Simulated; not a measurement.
WS2 (space group R3m, No. 160). Coordinates: a calculation's input that goes back to an entry of the Crystallography Open Database (an earlier step may have relaxed or displaced it).

Space group R3m:H (No. 160). a = 3.158 Å, b = 3.158 Å, c = 18.490 Å, α = 90.00°, β = 90.00°, γ = 120.00°
```csv
atom,site,symmetry,x,y,z
W,3a,3m,0.0000,0.0000,0.0000
S,3a,3m,0.6667,0.3333,0.0836
S,3a,3m,0.3333,0.6667,0.2477
```

Bonds are taken as S–W below 2.7 Å. The graph is simplified in the usual way: terminal and isolated atoms are pruned, two-connected atoms become edges.

Derive the underlying net.

The result is a binodal (3,6)-connected, two-periodic (layers) net: S is a 3-connected node; W is a 6-connected node, in the ratio 2:1. It is the net of the trigonal-prismatic layers of 2H-MoS2. The layers lie parallel to (001).

```csv
node,links,point symbol,coordination sequence
S,3,4³,3 13 9 24 15 36 21 48
W,6,4³·6¹²,6 6 18 12 30 18 42 24
```

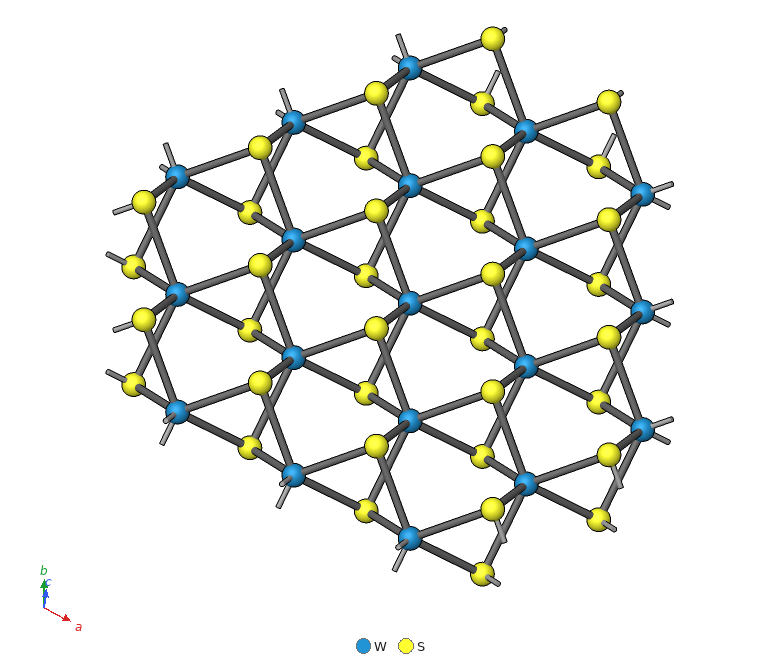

Nodes are coloured by element. One layer is drawn. Edges to nodes outside the piece are drawn as stubs.

Cost: the PBE+D3(BJ) single point behind this (18 atoms in its input) took 1.8 s of wall time on 4 threads (processor not recorded). The command was `dft run input.yaml --threads 4 --pin off --max-ram 5120MiB --backend cpu --events-out ev --progress --plain --runs-dir out`. The program was a development build.
